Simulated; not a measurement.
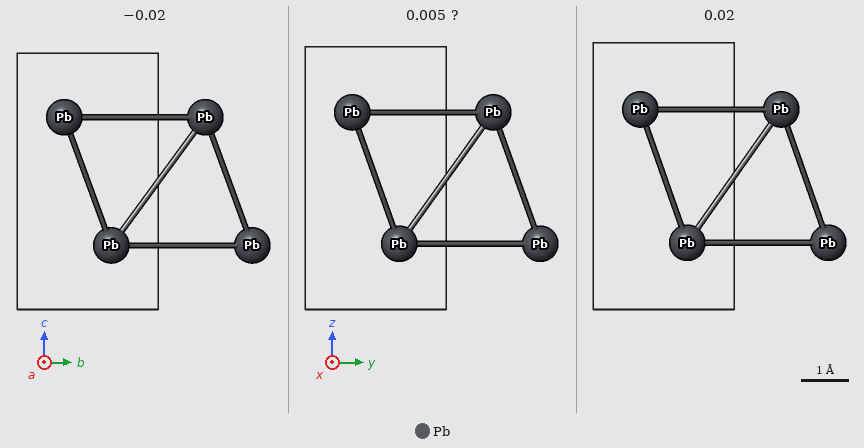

Energy scan for solid Pb (P6_3/mmc), in which the cell is strained along z alone, with the atoms kept at their fractional coordinates. x, y and z are the Cartesian axes of the input. Style: ball-and-stick. Shown: the cell of the calculation, repeated 2 × 2 × 1 with one cell outlined, along the a axis.

All numbers below come from DFT PBEsol, scalar-relativistic, plane waves, PAW. (plane-wave cutoff 420 eV; k-point mesh 15 × 15 × 10; occupations gaussian; smearing width 0.15 eV; no spin polarisation). Energies (free energies at the smearing named) are counted from the cell as listed in its source, which wasn't relaxed.

```json
{"strain": "−0.020", "energy change (meV/atom)": "12.7"}
{"strain": "−0.010", "energy change (meV/atom)": "5.5"}
{"strain": "0.000", "energy change (meV/atom)": "0.0"}
{"strain": "0.005", "energy change (meV/atom)": "?"}
{"strain": "0.015", "energy change (meV/atom)": "−4.9"}
{"strain": "0.020", "energy change (meV/atom)": "−5.6"}
```

Fill in the missing row.

A straight line between the two neighbours gives −1.6 meV/atom. A cubic through the four nearest rows (−0.010, 0.000, 0.015, 0.020) gives, with Lagrange weights, (−0.1000)(5.5) + (0.7500)(0.0) + (0.6000)(−4.9) + (−0.2500)(−5.6) = −2.1 meV/atom. The calculation gives −2.1 meV/atom, so the cubic is right to the digits shown and the straight line 0.5 meV/atom too high, as the curve bends upwards here.

The whole profile:

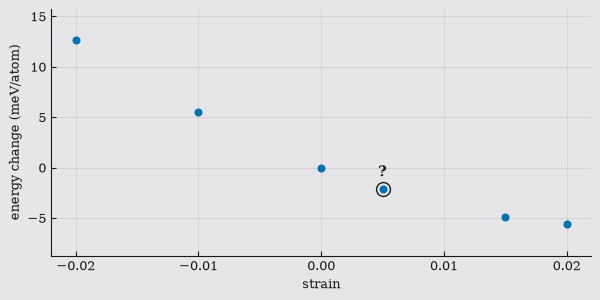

Cost: 6 of the runs behind this (PBEsol single point; inputs of 2 atoms) needed 9.8 to 20 s of wall time each (median 10 s), on one thread of Arm Neoverse V1 (where recorded). Launch command of the longest: `dft run input.yaml --threads 1 --pin off --max-ram 2560MiB --backend cpu --events-out ev --progress --plain --runs-dir out`. Some hosts were shared, so the times are rough. The program was a development build.
